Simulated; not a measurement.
# MgO: 6 runs along one coordinate

System: MgO (8 atoms in the cell).
Method: DFT r2SCAN, scalar-relativistic, plane waves, PAW, no spin polarisation.

The 6 runs differ only in the geometry, by a shift of atoms along one path in a fixed cell. The shift s is measured from run 4: O5 moves along the Cartesian direction (−1.00, 0.00, 0.00). The structure derives from an entry of the Crystallography Open Database.

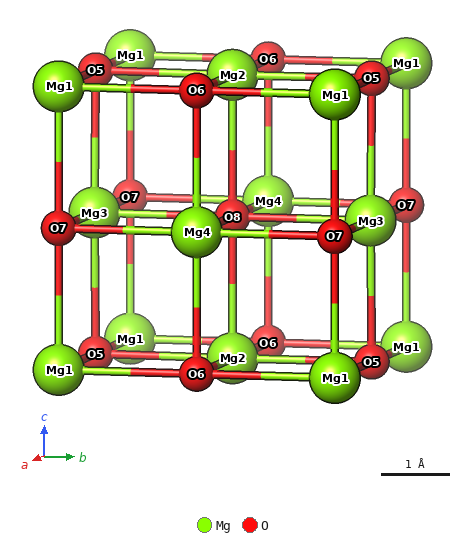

Figure 1. The structure of run 4 (ball-and-stick view of the cell of the calculation, seen slightly off an axis; atoms are numbered from 1 in the order of the input). An atom can appear more than once, as a periodic image.

**Input of run 4**
```yaml
crystal:
  lattice:
    - [4.2042173703, 0.0, 0.0]
    - [0.0, -4.2042173703, 0.0]
    - [0.0, 0.0, -4.2042173703]
  atoms:
    - { symbol: Mg, position: [0.0, 0.0, 0.0] }
    - { symbol: Mg, position: [0.5, 0.5, 0.0] }
    - { symbol: Mg, position: [0.5, 0.0, 0.5] }
    - { symbol: Mg, position: [0.0, 0.5, 0.5] }
    - { symbol: O, position: [0.4821607702, 0.0, 0.0] }
    - { symbol: O, position: [0.0, 0.5, 0.0] }
    - { symbol: O, position: [0.0, 0.0, 0.5] }
    - { symbol: O, position: [0.5, 0.5, 0.5] }
basis:
  ecutwfc: 500
kpoints:
  mp_grid: { grid: [6, 6, 6] }
hamiltonian:
  xc: r2scan
scf:
  occupations: { method: gaussian, width: 0.05 }
output:
  forces: true
  stress: true
  eigenvalues: true
```

Command:
```bash
dft run input.yaml --threads 1 --pin off --max-ram 2560MiB --backend cpu --events-out ev --progress --plain --runs-dir out
```

Run 3 differs from it as follows:
```diff
-    - { symbol: O, position: [0.4821607702, 0.0, 0.0] }
+    - { symbol: O, position: [0.4940535901, 0.0, 0.0] }
```

**Results, with one run withheld**

```tsv
run	shift s of O5 (Å)	free energy per atom, from the lowest run given (meV)	pressure (GPa)	gap on the mesh (eV)	force along the path (eV/Å)
1	−0.2750	26.48	1.26	5.61	2.601
2	−0.1750	3.21	0.32	5.67	1.183
3	−0.0500	?	?	?	?
4	0.0000	0.00	0.19	5.68	−0.874
5	0.0750	12.64	0.71	5.64	−1.846
6	0.1000	18.97	0.96	5.63	−2.210
```

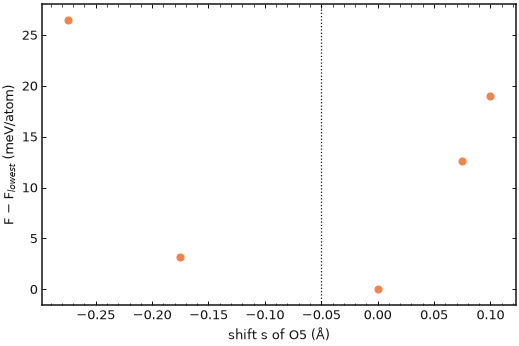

Figure 2. Free energy per atom of the runs given; the dotted line marks run 3.

Estimate the energy of run 3 from the others.

A cubic polynomial in the coordinate, fitted to the 5 runs given, misses them by at most 0.12 meV per atom. With x = s + 0.0550, it reads F = −4.0758 + 31.355 x + 762 x² − 53.297 x³ (meV per atom). At run 3 it gives −3.90 meV per atom, and the run itself gives −3.61. The slope of the fit gives a force −dF/ds of −0.312 eV/Å along the path (summed over the atoms that move), and the printed forces give −0.287 eV/Å. The fit has its minimum at s = −0.0755 Å. The gap on the mesh lies between 5.61 eV (run 1) and 5.68 eV (run 3); run 3 has 5.68 eV. These are gaps of this functional on this mesh, which can miss the band edges; they aren't the measured gap.

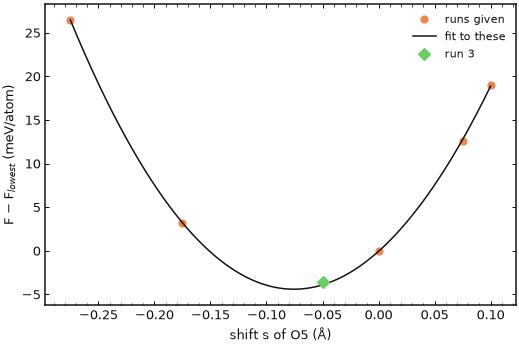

Figure 3. The fit and the withheld run.

**Output, shortened to warnings, some set-up lines, iterations and results (run 3)**
```
Basis set: ecut = 500 eV, 1863 PW (Γ), exchange–correlation on 128×128×128 points (64 copies of the dense FFT grid, shifted against one another)
Symmetry: 8 space group operations
k-points: 40 of 216 (time reversal used)
Initial density: superposition of atomic densities (neutral atoms: chi_scale 0, normalization atom), corrected by the library's trained network
[...]
SCF iter   1: F=—  HF=-9992.999819 eV  |F-HF|=—  |Δ(HF+E_count)|=         —  Δρ=9.78e-3  dr2=4.11e-2  dr2_τ=2.86e-1  ethr=1.77e-3  ⟨swp⟩=6.0  Hψ=6708  notcnv=0  defer=10
SCF iter   2: F=—  HF=-9993.337536 eV  |F-HF|=—  |Δ(HF+E_count)|=   3.38e-1  Δρ=5.38e-3  dr2=1.46e-2  dr2_τ=6.58e-4  ethr=6.43e-5  ⟨swp⟩=2.1  Hψ=3410  notcnv=0  defer=122
SCF iter   3: F=—  HF=-9993.336580 eV  |F-HF|=—  |Δ(HF+E_count)|=   9.56e-4  Δρ=2.02e-3  dr2=1.16e-3  dr2_τ=2.44e-4  ethr=2.29e-5  ⟨swp⟩=2.0  Hψ=2177  notcnv=0  defer=82
SCF iter   4: F=—  HF=-9993.336467 eV  |F-HF|=—  |Δ(HF+E_count)|=   1.13e-4  Δρ=5.42e-4  dr2=2.51e-4  dr2_τ=4.08e-5  ethr=1.81e-6  ⟨swp⟩=2.0  Hψ=2117  notcnv=0  defer=82
SCF iter   5: F=—  HF=-9993.336419 eV  |F-HF|=—  |Δ(HF+E_count)|=   4.88e-5  Δρ=9.82e-5  dr2=4.03e-6  dr2_τ=6.30e-7  ethr=3.92e-7  ⟨swp⟩=2.0  Hψ=2035  notcnv=0  defer=82
SCF iter   6: F=—  HF=-9993.336419 eV  |F-HF|=—  |Δ(HF+E_count)|=   4.48e-7  Δρ=1.33e-5  dr2=7.85e-8  dr2_τ=6.61e-9  ethr=1.56e-10  ⟨swp⟩=7.2  Hψ=7534  notcnv=0
SCF iter   7: F=-9993.336419 eV  HF=-9993.336419 eV  |F-HF|=9.80e-9  |Δ(HF+E_count)|=   1.10e-8  Δρ=4.90e-6  dr2=1.86e-8  dr2_τ=7.03e-10  ethr=1.23e-10  ⟨swp⟩=2.0  Hψ=4890  …
SCF 1 converged in 7 iterations: F = -9993.336419 eV  dr2 = 1.86e-8
SCF converged after 7 iterations
Free energy (F): -9993.336419 eV
Harris-Foulkes:  -9993.336419 eV  (|F-HF|=9.80e-9)
Internal energy: -9993.336419 eV  (E = F + TS)
E sigma→0 (E₀):  -9993.336419 eV
Fermi energy:    10.629722 eV
--- Per-component energies (eV) ---
  E_band       = -1244.841163
  E_kinetic    = 1027.008031
  E_local      = -6406.098789  (includes V_loc(G=0)·N_el)
  E_nonlocal   = 570.154245
  E_hartree    = 2219.942674
  E_xc         = -413.180503
  E_vxc        = -596.289979  (∫ρ·V_xc dr)
  E_paw        = -1823.931837  (= ΣΔE_a)
  E_vpaw       = -318.054553  (= ΣTr[D̂ρ^β])
  E_aug_tail   = 0.004121  (compensation charges beyond the density's cutoff)
  E_vtau       = 38.547776  (kinetic-family band-sum trace: ∫τ·v_τ [+ j·A + Jᵃ·Aᵃ] dr)
  E_ewald      = -5167.001764
  E_core_change = -0.232596  (= ΣΔE_core)
  E_smearing   = -0.000000  (= −TS)
  E_closure    = 0.000000  (closes the sum)
  Σ components = -9993.336419   (vs F -9993.336419, Δ=0.00e0)
--- Forces (eV/Å), atoms counted from 1 ---
  atom   1  Mg    -0.06769787     0.00000000     0.00000000
  atom   2  Mg    -0.04084407     0.00000000     0.00000000
  atom   3  Mg    -0.04084407     0.00000000     0.00000000
  atom   4  Mg     0.00777146     0.00000000     0.00000000
  atom   5  O      0.28679527    -0.00000000     0.00000000
  atom   6  O     -0.07910610    -0.00000000     0.00000000
  atom   7  O     -0.07910610     0.00000000     0.00000000
  atom   8  O      0.01313620     0.00000000     0.00000000
  max |Σ_I F_I| component: 1.05e-4 eV/Å
--- Stress (GPa, compression-positive) ---
        0.080070      -0.000000       0.000000
       -0.000000       0.029508       0.000000
        0.000000       0.000000       0.029508
  P = ⅓ Tr σ = 0.0464 GPa (0.464 kbar)
```

Run times: 6 timed runs behind this (r2SCAN single point; inputs of 8 atoms) took 22 to 25 s of wall time each (median 24 s), on one thread of Arm Neoverse V1. The hosts were shared, so the times are rough. The program was a development build.
